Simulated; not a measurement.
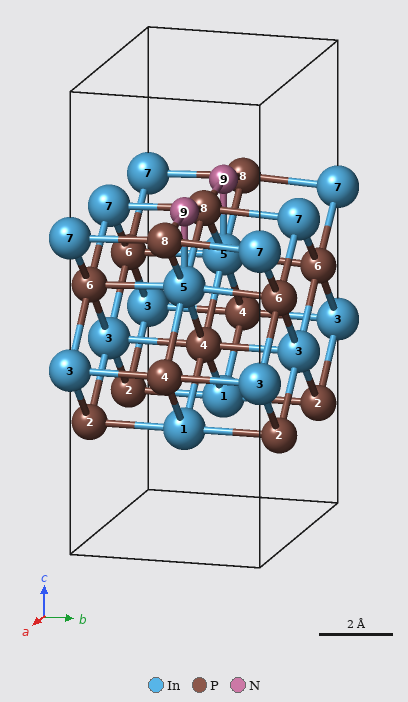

*The input geometry (ball-and-stick view of the 2 × 1 repeat of the cell, with the vacuum cut short, seen slightly off an axis; atoms are numbered from 1 in the order of the input). An atom can appear more than once, as a periodic image.*

## In$_{4}$P$_{4}$N: geometry relaxation (part 1 of 2)

In$_{4}$P$_{4}$N (slab, 9 atoms in the cell), computed with DFT, PBEsol, plane waves, PAW, no spin polarisation.

The structure derives from an entry of the Crystallography Open Database. Some settings of this run were made unusual or wrong on purpose. The input holds or restrains some coordinates. Figures and captions count atoms from 1; the log counts them from 0 in places.

## Output
```
The last accepted step is kept in [file] (removed where the run ends without a failure and the disk answers)
Engine: dft, aarch64-unknown-linux-gnu
Pseudopotentials: kind: paw
Pseudopotential: In, paw, valence charge 13, recommended cutoff 420 eV (normal), In.paw
Pseudopotential: P, paw, valence charge 5, recommended cutoff 420 eV (normal), P.paw
Pseudopotential: N, paw, valence charge 5, recommended cutoff 420 eV (normal), N.paw
Functional definition: PBEsol
  exchange = pbesol_x
  correlation = pbesol_c
Crystal: 9 atoms, lattice volume = 522.413 Å³
Basis set: ecut = 420 eV, 10245 PW (Γ), exchange–correlation on 54×80×360 points (8 copies of the dense FFT grid, shifted against one another)
Bands: 48, of which v1, the nominal top of the filled ones, is band 39 counted from 1 (38 counted from 0)
Symmetry: 4 space group operations
Space group: Pmm2 (ITA 25), of the structure as read, at distance tolerance 8.1e-5 Å
k-points: 20 of 48
Non-local potential: In, projectors of the file, l = 0: 2, l = 1: 2, l = 2: 2, l = 3: 2
Non-local potential: P, projectors of the file, l = 0: 2, l = 1: 2, l = 2: 2
Non-local potential: N, projectors of the file, l = 0: 2, l = 1: 2, l = 2: 1
PAW form: soft (Blöchl's): semilocal exchange-correlation on the pseudo side does not see the compensation charge
PAW frozen core: In, regenerated for the run's functional, and the local potential with it (the file was generated under x = pbe(κ = 0.804, μ = 0.2195149727645171), c = pbe(β = 0.06672455060314922))
PAW frozen core: P, regenerated for the run's functional, and the local potential with it (the file was generated under x = pbe(κ = 0.804, μ = 0.2195149727645171), c = pbe(β = 0.06672455060314922))
PAW frozen core: N, regenerated for the run's functional, and the local potential with it (the file was generated under x = pbe(κ = 0.804, μ = 0.2195149727645171), c = pbe(β = 0.06672455060314922))
PAW one-centre angular grid: In, 590 points (default); XC on 64 Gauss nodes
PAW one-centre angular grid: P, 110 points (default); XC on 64 Gauss nodes
PAW one-centre angular grid: N, 110 points (default); XC on 64 Gauss nodes
Initial density: superposition of atomic densities (neutral atoms: chi_scale 0, normalization atom), corrected by the library's trained network
Initial wavefunctions: pseudopotential atomic-orbital guess
Functional: x = pbesol(κ = 0.804, μ = 0.12345679012345678), c = pbesol(β = 0.046)
SCF iter   1: F=—  HF=-25436.410200 eV  |F-HF|=—  |Δ(HF+E_count)|=         —  Δρ=5.84e-3  dr2=3.26e-1  ethr=1.77e-3  p=-0.014 e·Å  D=-4.85e-3 V/Å  ΔV_dip=0.12 eV  dr2_dipole=1.55e-3  V_vac-E_F(+/−)=4.74/4.62 eV  ⟨swp⟩=10.8  Hψ=5170  notcnv=0  defer=2
efield: sawtooth ramp at fractional position 0.9476 (placed from the atoms, in the widest stretch of the axis that holds none; the zero of the levels goes with the place), width 0.0400; the density the first Hamiltonian is built on has a dipole p = -0.014 e·Å; the dipole correction subtracts the counter field D = -4.85e-3 V/Å, which shifts the + side's vacuum level by +0.12 eV against the − side's; the planar-averaged density in the ramp window peaks in size at 2.4e-6 e/Å³
preconditioner: auto → LDOS  [metal: Δε(μ)=0.019 eV  Ē_g=12.619 eV  σ=0.100 eV  W_gap=0.11  n_scr=58 (ndim 8)  ℏωp=14.3 eV  f_vac=0.608  D(μ)=3.05/eV (n_scr^D=8)  β→1.0]
SCF iter   2: F=—  HF=-25436.352779 eV  |F-HF|=—  |Δ(HF+E_count)|=   5.74e-2  Δρ=2.40e-3  dr2=6.14e-2  ethr=4.23e-4  p=-0.017 e·Å  D=-5.73e-3 V/Å  ΔV_dip=0.14 eV  dr2_dipole=6.94e-3  V_vac-E_F(+/−)=4.81/4.66 eV  ⟨swp⟩=2.4  Hψ=1960  notcnv=0  defer=83
SCF iter   3: F=—  HF=-25436.343721 eV  |F-HF|=—  |Δ(HF+E_count)|=   9.06e-3  Δρ=6.21e-4  dr2=4.09e-3  ethr=7.97e-5  p=-0.018 e·Å  D=-6.38e-3 V/Å  ΔV_dip=0.16 eV  dr2_dipole=5.05e-5  V_vac-E_F(+/−)=4.81/4.65 eV  ⟨swp⟩=2.6  Hψ=1845  notcnv=0  defer=83
SCF iter   4: F=—  HF=-25436.343244 eV  |F-HF|=—  |Δ(HF+E_count)|=   4.76e-4  Δρ=2.55e-4  dr2=1.05e-3  ethr=5.31e-6  p=-0.021 e·Å  D=-7.21e-3 V/Å  ΔV_dip=0.18 eV  dr2_dipole=2.05e-5  V_vac-E_F(+/−)=4.81/4.63 eV  ⟨swp⟩=2.3  Hψ=1655  notcnv=0  defer=83
SCF iter   5: F=—  HF=-25436.343079 eV  |F-HF|=—  |Δ(HF+E_count)|=   1.65e-4  Δρ=6.64e-5  dr2=4.84e-5  ethr=1.36e-6  p=-0.020 e·Å  D=-7.00e-3 V/Å  ΔV_dip=0.17 eV  dr2_dipole=9.92e-7  V_vac-E_F(+/−)=4.81/4.64 eV  ⟨swp⟩=2.9  Hψ=1831  notcnv=0  defer=83
SCF iter   6: F=—  HF=-25436.343070 eV  |F-HF|=—  |Δ(HF+E_count)|=   9.48e-6  Δρ=1.96e-5  dr2=6.98e-6  ethr=6.29e-8  p=-0.020 e·Å  D=-7.01e-3 V/Å  ΔV_dip=0.17 eV  dr2_dipole=1.04e-6  V_vac-E_F(+/−)=4.81/4.64 eV  ⟨swp⟩=2.1  Hψ=1616  notcnv=0  defer=83
SCF iter   7: F=—  HF=-25436.342925 eV  |F-HF|=—  |Δ(HF+E_count)|=   1.45e-4  Δρ=5.45e-6  dr2=2.70e-7  ethr=9.07e-9  p=-0.020 e·Å  D=-7.00e-3 V/Å  ΔV_dip=0.17 eV  dr2_dipole=2.48e-9  V_vac-E_F(+/−)=4.81/4.64 eV  ⟨swp⟩=2.0  Hψ=1610  notcnv=0  defer=82
SCF iter   8: F=—  HF=-25436.342925 eV  |F-HF|=—  |Δ(HF+E_count)|=   4.32e-7  Δρ=1.86e-6  dr2=2.15e-8  ethr=3.51e-10  p=-0.020 e·Å  D=-7.00e-3 V/Å  ΔV_dip=0.17 eV  dr2_dipole=9.56e-10  V_vac-E_F(+/−)=4.81/4.64 eV  ⟨swp⟩=2.0  Hψ=1614  notcnv=0  defer=82
SCF iter   9: F=—  HF=-25436.342925 eV  |F-HF|=—  |Δ(HF+E_count)|=   1.09e-7  Δρ=5.07e-7  dr2=1.76e-9  ethr=2.80e-11  p=-0.020 e·Å  D=-7.00e-3 V/Å  ΔV_dip=0.17 eV  dr2_dipole=6.03e-11  V_vac-E_F(+/−)=4.81/4.64 eV  ⟨swp⟩=2.5  Hψ=1644  notcnv=0  defer=82
SCF iter  10: F=—  HF=-25436.342925 eV  |F-HF|=—  |Δ(HF+E_count)|=   1.48e-8  Δρ=1.61e-7  dr2=2.06e-10  ethr=2.29e-12  p=-0.020 e·Å  D=-7.00e-3 V/Å  ΔV_dip=0.17 eV  dr2_dipole=2.53e-11  V_vac-E_F(+/−)=4.81/4.64 eV  ⟨swp⟩=2.5  Hψ=1686  notcnv=0  defer=82
SCF iter  11: F=—  HF=-25436.342925 eV  |F-HF|=—  |Δ(HF+E_count)|=   1.03e-9  Δρ=6.08e-8  dr2=2.96e-11  ethr=2.68e-13 (applied; sched 1.00e-12)  p=-0.020 e·Å  D=-7.00e-3 V/Å  ΔV_dip=0.17 eV  dr2_dipole=5.25e-14  V_vac-E_F(+/−)=4.81/4.64 eV  ⟨swp⟩=2.6  Hψ=1664  notcnv=0  defer=83
SCF iter  12: F=—  HF=-25436.342925 eV  |F-HF|=—  |Δ(HF+E_count)|=  2.55e-10  Δρ=1.58e-8  dr2=1.97e-12  ethr=3.84e-14 (applied; sched 1.00e-12)  p=-0.020 e·Å  D=-7.00e-3 V/Å  ΔV_dip=0.17 eV  dr2_dipole=8.68e-14  V_vac-E_F(+/−)=4.81/4.64 eV  ⟨swp⟩=2.7  Hψ=1649  notcnv=0  defer=83
SCF iter  13: F=—  HF=-25436.342925 eV  |F-HF|=—  |Δ(HF+E_count)|=  3.64e-12  Δρ=6.07e-9  dr2=2.87e-13  ethr=2.56e-15 (applied; sched 1.00e-12)  p=-0.020 e·Å  D=-7.00e-3 V/Å  ΔV_dip=0.17 eV  dr2_dipole=2.75e-15  V_vac-E_F(+/−)=4.81/4.64 eV  ⟨swp⟩=2.4  Hψ=1661  notcnv=0  defer=83
SCF iter  14: F=—  HF=-25436.342925 eV  |F-HF|=—  |Δ(HF+E_count)|=  2.91e-11  Δρ=2.31e-9  dr2=5.25e-14  ethr=3.72e-16 (applied; sched 1.00e-12)  p=-0.020 e·Å  D=-7.00e-3 V/Å  ΔV_dip=0.17 eV  dr2_dipole=2.54e-16  V_vac-E_F(+/−)=4.81/4.64 eV  ⟨swp⟩=2.1  Hψ=1691  notcnv=0  defer=83
SCF iter  15: F=—  HF=-25436.342925 eV  |F-HF|=—  |Δ(HF+E_count)|=  7.28e-12  Δρ=6.40e-10  dr2=2.25e-15  ethr=6.82e-17 (applied; sched 1.00e-12)  p=-0.020 e·Å  D=-7.00e-3 V/Å  ΔV_dip=0.17 eV  dr2_dipole=1.67e-16  V_vac-E_F(+/−)=4.81/4.64 eV  ⟨swp⟩=2.8  Hψ=1716  notcnv=0  defer=83
SCF iter  16: F=—  HF=-25436.342925 eV  |F-HF|=—  |Δ(HF+E_count)|=  3.27e-11  Δρ=2.38e-10  dr2=2.50e-16  ethr=2.92e-18 (applied; sched 1.00e-12)  p=-0.020 e·Å  D=-7.00e-3 V/Å  ΔV_dip=0.17 eV  dr2_dipole=3.45e-18  V_vac-E_F(+/−)=4.81/4.64 eV  ⟨swp⟩=3.0  Hψ=2117  notcnv=0  defer=83
SCF iter  17: F=—  HF=-25436.342925 eV  |F-HF|=—  |Δ(HF+E_count)|=  3.64e-12  Δρ=8.64e-11  dr2=6.48e-17  ethr=9.19e-19 (applied; sched 1.00e-12)  p=-0.020 e·Å  D=-7.00e-3 V/Å  ΔV_dip=0.17 eV  dr2_dipole=2.06e-18  V_vac-E_F(+/−)=4.81/4.64 eV  ⟨swp⟩=3.0  Hψ=2085  notcnv=0  defer=83
SCF iter  18: F=—  HF=-25436.342925 eV  |F-HF|=—  |Δ(HF+E_count)|=  2.91e-11  Δρ=2.41e-11  dr2=7.61e-18  ethr=9.19e-19 (applied; sched 1.00e-12)  p=-0.020 e·Å  D=-7.00e-3 V/Å  ΔV_dip=0.17 eV  dr2_dipole=1.79e-19  V_vac-E_F(+/−)=4.81/4.64 eV  ⟨swp⟩=2.4  Hψ=1679  notcnv=0  defer=83
SCF iter  19: F=—  HF=-25436.342925 eV  |F-HF|=—  |Δ(HF+E_count)|=  2.55e-11  Δρ=8.66e-12  dr2=4.78e-19  ethr=9.19e-19 (applied; sched 1.00e-12)  p=-0.020 e·Å  D=-7.00e-3 V/Å  ΔV_dip=0.17 eV  dr2_dipole=2.72e-20  V_vac-E_F(+/−)=4.81/4.64 eV  ⟨swp⟩=1.4  Hψ=938  notcnv=0  defer=83
SCF iter  20: F=—  HF=-25436.342925 eV  |F-HF|=—  |Δ(HF+E_count)|=  1.46e-11  Δρ=2.18e-12  dr2=4.39e-20  ethr=9.19e-19 (applied; sched 1.00e-12)  p=-0.020 e·Å  D=-7.00e-3 V/Å  ΔV_dip=0.17 eV  dr2_dipole=7.40e-21  V_vac-E_F(+/−)=4.81/4.64 eV  ⟨swp⟩=1.1  Hψ=878  notcnv=0  defer=83
SCF iter  21: F=-25436.342925 eV  HF=-25436.342925 eV  |F-HF|=0.00e0  |Δ(HF+E_count)|=  1.46e-11  Δρ=6.12e-13  dr2=5.00e-21  ethr=1.00e-12  p=-0.020 e·Å  D=-7.00e-3 V/Å  ΔV_dip=0.17 eV  dr2_dipole=7.33e-22  V_vac-E_F(+/−)=4.81/4.64 eV  ⟨swp⟩=12.9  Hψ=2347  notcnv=0
SCF 1 converged in 21 iterations: F = -25436.342925 eV  dr2 = 5.00e-21
  greatest PAW one-centre occupation: 0.983 electrons in one spin orbital (limit 2), on the In atom at site 4 (counted from 0), in its partial waves of l = 2
relax step   1: F+E_penalty+E_count = -25436.34292530 eV  Δ(F+E_penalty+E_count) = +0.000e0 eV  max|allowed force component| = 9.757e-2 eV/Å  Δτ_max = 0.0000 Å  (21 SCF iters, accepted)
Initial density: handed on by an earlier stage of this run
Initial wavefunctions: those handed on with the density
iter 1 solved again at ethr=6.55e-7 eV; its pass at ethr=3.10e-3 eV (dr2=5.04e-4 eV) is discarded
SCF iter   1: F=—  HF=-25436.343549 eV  |F-HF|=—  |Δ(HF+E_count)|=         —  Δρ=2.07e-4  dr2=5.03e-4  ethr=6.55e-7  p=-0.020 e·Å  D=-7.00e-3 V/Å  ΔV_dip=0.17 eV  dr2_dipole=8.03e-5  V_vac-E_F(+/−)=4.81/4.63 eV  ⟨swp⟩=1.9  Hψ=2511  notcnv=0
efield: sawtooth ramp at fractional position 0.9476 (handed on by an earlier solve), width 0.0400; the density the first Hamiltonian is built on has a dipole p = -0.020 e·Å; the dipole correction subtracts the counter field D = -7.00e-3 V/Å, which shifts the + side's vacuum level by +0.17 eV against the − side's; the planar-averaged density in the ramp window peaks in size at 3.9e-8 e/Å³
preconditioner: auto → LDOS  [metal: Δε(μ)=0.050 eV  Ē_g=12.592 eV  σ=0.100 eV  W_gap=0.26  n_scr=58 (ndim 8)  ℏωp=14.3 eV  f_vac=0.609  D(μ)=3.31/eV (n_scr^D=8)  β→1.0]
SCF iter   2: F=—  HF=-25436.343486 eV  |F-HF|=—  |Δ(HF+E_count)|=   6.32e-5  Δρ=9.42e-5  dr2=3.96e-5  ethr=6.53e-7  p=-0.021 e·Å  D=-7.17e-3 V/Å  ΔV_dip=0.18 eV  dr2_dipole=3.83e-10  V_vac-E_F(+/−)=4.81/4.64 eV  ⟨swp⟩=2.0  Hψ=1647  notcnv=0
SCF iter   3: F=—  HF=-25436.343490 eV  |F-HF|=—  |Δ(HF+E_count)|=   4.25e-6  Δρ=2.89e-5  dr2=1.17e-5  ethr=5.14e-8  p=-0.020 e·Å  D=-7.10e-3 V/Å  ΔV_dip=0.18 eV  dr2_dipole=6.81e-7  V_vac-E_F(+/−)=4.81/4.64 eV  ⟨swp⟩=2.7  Hψ=1708  notcnv=0
SCF iter   4: F=—  HF=-25436.343484 eV  |F-HF|=—  |Δ(HF+E_count)|=   5.95e-6  Δρ=8.73e-6  dr2=5.30e-7  ethr=1.52e-8  p=-0.021 e·Å  D=-7.12e-3 V/Å  ΔV_dip=0.18 eV  dr2_dipole=2.67e-8  V_vac-E_F(+/−)=4.81/4.64 eV  ⟨swp⟩=2.0  Hψ=1647  notcnv=0
SCF iter   5: F=—  HF=-25436.343333 eV  |F-HF|=—  |Δ(HF+E_count)|=   1.51e-4  Δρ=2.14e-6  dr2=4.92e-8  ethr=6.89e-10  p=-0.021 e·Å  D=-7.12e-3 V/Å  ΔV_dip=0.18 eV  dr2_dipole=3.49e-9  V_vac-E_F(+/−)=4.81/4.64 eV  ⟨swp⟩=2.3  Hψ=1663  notcnv=0
SCF iter   6: F=—  HF=-25436.343333 eV  |F-HF|=—  |Δ(HF+E_count)|=   1.46e-7  Δρ=7.72e-7  dr2=3.33e-9  ethr=6.38e-11  p=-0.021 e·Å  D=-7.12e-3 V/Å  ΔV_dip=0.18 eV  dr2_dipole=3.01e-11  V_vac-E_F(+/−)=4.81/4.64 eV  ⟨swp⟩=2.0  Hψ=1194  notcnv=0
SCF iter   7: F=—  HF=-25436.343333 eV  |F-HF|=—  |Δ(HF+E_count)|=   5.71e-8  Δρ=2.01e-7  dr2=2.28e-10  ethr=4.33e-12  p=-0.021 e·Å  D=-7.13e-3 V/Å  ΔV_dip=0.18 eV  dr2_dipole=8.85e-12  V_vac-E_F(+/−)=4.81/4.64 eV  ⟨swp⟩=2.4  Hψ=1672  notcnv=0
SCF iter   8: F=—  HF=-25436.343333 eV  |F-HF|=—  |Δ(HF+E_count)|=   5.82e-9  Δρ=4.90e-8  dr2=3.39e-11  ethr=2.96e-13 (applied; sched 1.00e-12)  p=-0.021 e·Å  D=-7.13e-3 V/Å  ΔV_dip=0.18 eV  dr2_dipole=3.33e-12  V_vac-E_F(+/−)=4.81/4.64 eV  ⟨swp⟩=2.1  Hψ=1668  notcnv=0  defer=9
SCF iter   9: F=—  HF=-25436.343333 eV  |F-HF|=—  |Δ(HF+E_count)|=  9.09e-11  Δρ=1.56e-8  dr2=2.22e-12  ethr=4.41e-14 (applied; sched 1.00e-12)  p=-0.021 e·Å  D=-7.13e-3 V/Å  ΔV_dip=0.18 eV  dr2_dipole=5.58e-13  V_vac-E_F(+/−)=4.81/4.64 eV  ⟨swp⟩=2.5  Hψ=1796  notcnv=0  defer=52
SCF iter  10: F=—  HF=-25436.343333 eV  |F-HF|=—  |Δ(HF+E_count)|=  4.73e-11  Δρ=5.80e-9  dr2=3.53e-13  ethr=2.88e-15 (applied; sched 1.00e-12)  p=-0.021 e·Å  D=-7.13e-3 V/Å  ΔV_dip=0.18 eV  dr2_dipole=4.16e-16  V_vac-E_F(+/−)=4.81/4.64 eV  ⟨swp⟩=2.2  Hψ=1646  notcnv=0  defer=82
SCF iter  11: F=—  HF=-25436.343333 eV  |F-HF|=—  |Δ(HF+E_count)|=  1.82e-11  Δρ=2.01e-9  dr2=3.14e-14  ethr=4.58e-16 (applied; sched 1.00e-12)  p=-0.021 e·Å  D=-7.13e-3 V/Å  ΔV_dip=0.18 eV  dr2_dipole=2.24e-15  V_vac-E_F(+/−)=4.81/4.64 eV  ⟨swp⟩=2.0  Hψ=1607  notcnv=0  defer=83
SCF iter  12: F=—  HF=-25436.343333 eV  |F-HF|=—  |Δ(HF+E_count)|=  1.82e-11  Δρ=6.80e-10  dr2=3.28e-15  ethr=4.08e-17 (applied; sched 1.00e-12)  p=-0.021 e·Å  D=-7.13e-3 V/Å  ΔV_dip=0.18 eV  dr2_dipole=1.59e-17  V_vac-E_F(+/−)=4.81/4.64 eV  ⟨swp⟩=2.9  Hψ=1755  notcnv=0  defer=83
SCF iter  13: F=—  HF=-25436.343333 eV  |F-HF|=—  |Δ(HF+E_count)|=  3.64e-12  Δρ=2.26e-10  dr2=3.50e-16  ethr=4.26e-18 (applied; sched 1.00e-12)  p=-0.021 e·Å  D=-7.13e-3 V/Å  ΔV_dip=0.18 eV  dr2_dipole=1.63e-17  V_vac-E_F(+/−)=4.81/4.64 eV  ⟨swp⟩=3.0  Hψ=1969  notcnv=0  defer=83
SCF iter  14: F=—  HF=-25436.343333 eV  |F-HF|=—  |Δ(HF+E_count)|=  1.82e-11  Δρ=5.77e-11  dr2=1.90e-17  ethr=9.19e-19 (applied; sched 1.00e-12)  p=-0.021 e·Å  D=-7.13e-3 V/Å  ΔV_dip=0.18 eV  dr2_dipole=8.46e-19  V_vac-E_F(+/−)=4.81/4.64 eV  ⟨swp⟩=3.0  Hψ=2168  notcnv=0  defer=83
SCF iter  15: F=—  HF=-25436.343333 eV  |F-HF|=—  |Δ(HF+E_count)|=  1.46e-11  Δρ=1.74e-11  dr2=2.51e-18  ethr=9.19e-19 (applied; sched 1.00e-12)  p=-0.021 e·Å  D=-7.13e-3 V/Å  ΔV_dip=0.18 eV  dr2_dipole=1.48e-19  V_vac-E_F(+/−)=4.81/4.64 eV  ⟨swp⟩=2.1  Hψ=1502  notcnv=0  defer=83
SCF iter  16: F=—  HF=-25436.343333 eV  |F-HF|=—  |Δ(HF+E_count)|=    0.00e0  Δρ=6.59e-12  dr2=2.51e-19  ethr=9.19e-19 (applied; sched 1.00e-12)  p=-0.021 e·Å  D=-7.13e-3 V/Å  ΔV_dip=0.18 eV  dr2_dipole=7.73e-22  V_vac-E_F(+/−)=4.81/4.64 eV  ⟨swp⟩=1.6  Hψ=955  notcnv=0  defer=83
SCF iter  17: F=—  HF=-25436.343333 eV  |F-HF|=—  |Δ(HF+E_count)|=  1.82e-11  Δρ=2.25e-12  dr2=3.38e-20  ethr=9.19e-19 (applied; sched 1.00e-12)  p=-0.021 e·Å  D=-7.13e-3 V/Å  ΔV_dip=0.18 eV  dr2_dipole=5.21e-22  V_vac-E_F(+/−)=4.81/4.64 eV  ⟨swp⟩=1.4  Hψ=937  notcnv=0  defer=83
iter 18 did not close the SCF: its close was put off until two iterations running show no level that it waits for move by more than its bar (scf_convergence_deferred on its scf_iter line)
SCF iter  18: F=-25436.343333 eV  HF=-25436.343333 eV  |F-HF|=3.64e-11  |Δ(HF+E_count)|=  7.28e-12  Δρ=8.25e-13  dr2=4.81e-21  ethr=1.00e-12  p=-0.021 e·Å  D=-7.13e-3 V/Å  ΔV_dip=0.18 eV  dr2_dipole=1.36e-22  V_vac-E_F(+/−)=4.81/4.64 eV  ⟨swp⟩=7.8  Hψ=1851  notcnv=0
iter 19 did not close the SCF: its close was put off until two iterations running show no level that it waits for move by more than its bar (scf_convergence_deferred on its scf_iter line)
SCF iter  19: F=-25436.343333 eV  HF=-25436.343333 eV  |F-HF|=2.91e-11  |Δ(HF+E_count)|=  1.46e-11  Δρ=9.47e-13  dr2=5.40e-21  ethr=1.00e-12  p=-0.021 e·Å  D=-7.13e-3 V/Å  ΔV_dip=0.18 eV  dr2_dipole=8.25e-23  V_vac-E_F(+/−)=4.81/4.64 eV  ⟨swp⟩=1.0  Hψ=1917  notcnv=0
SCF iter  20: F=-25436.343333 eV  HF=-25436.343333 eV  |F-HF|=1.46e-11  |Δ(HF+E_count)|=  2.91e-11  Δρ=7.35e-13  dr2=3.34e-21  ethr=1.00e-12  p=-0.021 e·Å  D=-7.13e-3 V/Å  ΔV_dip=0.18 eV  dr2_dipole=7.28e-23  V_vac-E_F(+/−)=4.81/4.64 eV  ⟨swp⟩=1.0  Hψ=1917  notcnv=0
SCF 2 converged in 20 iterations: F = -25436.343333 eV  dr2 = 3.34e-21
relax step   2: F+E_penalty+E_count = -25436.34333336 eV  Δ(F+E_penalty+E_count) = -4.081e-4 eV  max|allowed force component| = 5.487e-2 eV/Å  Δτ_max = 0.0054 Å  (20 SCF iters, accepted)
```

Timing: the run behind this (9 atoms in its input) took 81 s (wall time) on 4 threads of Arm Neoverse V1, with a peak memory of 1.1 GiB. Command: `dft run input.yaml --threads 4 --pin off --max-ram 10240MiB --backend cpu --events-out ev --progress --plain --runs-dir out`. The host was shared with other jobs. The program was a development build.
